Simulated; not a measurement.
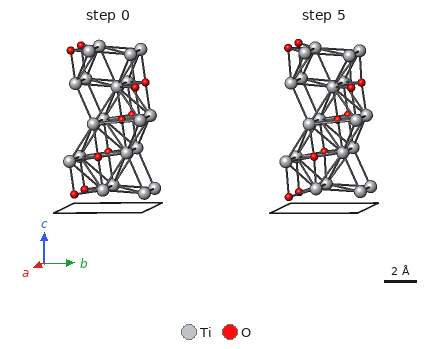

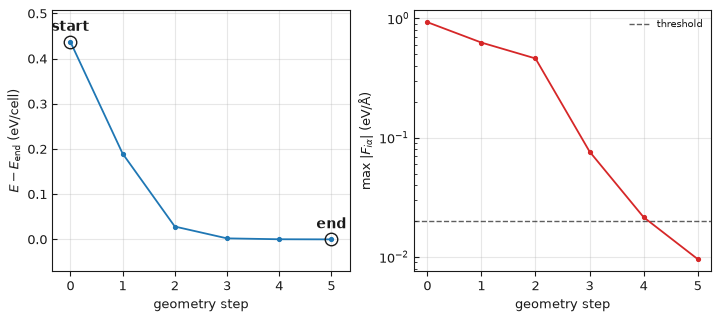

First and last geometry of a relaxation of a slab of composition Ti2O (cut from the P-3m1 phase), with the history of the run. A ball-and-stick model of the 2 × 1 repeat of the cell, outlined in the plane, without the vacuum (origin shifted), seen slightly off an axis.

Case: (1 0 1) slab, atoms relaxed. The slab is the (1 0 1) face of Ti2O.

Theory: DFT PBE, scalar-relativistic, plane waves, PAW. Set-up: plane-wave cutoff 420 eV; k-point mesh 12 × 7 × 1; occupations gaussian; smearing width 0.1 eV; no spin polarisation; dipole correction; atoms relaxed in a fixed cell; force threshold 0.02 eV/Å; at most 60 steps.

Read the history and describe the run.

It converged. After 5 geometry steps the energy has fallen by 0.437 eV per cell of the calculation. The largest force component goes from 0.93 to 0.0096 eV/Å. The largest moves, 0.20 Å, are those of Ti atoms. Largest moves by element: Ti 0.20 Å, O 0.20 Å. The lattice vectors keep their values. Near-neighbour distances that change, for instance: Ti–Ti 3.082 → 2.890 Å, Ti–Ti 2.830 → 2.987 Å, O–Ti 2.143 → 2.275 Å, Ti–Ti 2.979 → 2.888 Å. Bond angles that change, for instance: Ti–O–Ti 180.0° → 165.4°, Ti–O–Ti 92.0° → 82.3°, Ti–O–Ti 180.0° → 174.7°. Cost: 13 min on 2 threads of Intel(R) Xeon(R) Platinum 8259CL CPU @ 2.50GHz (Skylake/Cascade Lake) (shared host), peak memory 1.5 GiB.

```json
{"step": "0", "E − E(0), meV/atom": "0.00", "largest force component, eV/Å": "0.9309"}
{"step": "1", "E − E(0), meV/atom": "-16.48", "largest force component, eV/Å": "0.6278"}
{"step": "2", "E − E(0), meV/atom": "-27.24", "largest force component, eV/Å": "0.4620"}
{"step": "3", "E − E(0), meV/atom": "-28.99", "largest force component, eV/Å": "0.0765"}
{"step": "4", "E − E(0), meV/atom": "-29.12", "largest force component, eV/Å": "0.0216"}
{"step": "5", "E − E(0), meV/atom": "-29.14", "largest force component, eV/Å": "0.0096"}
```
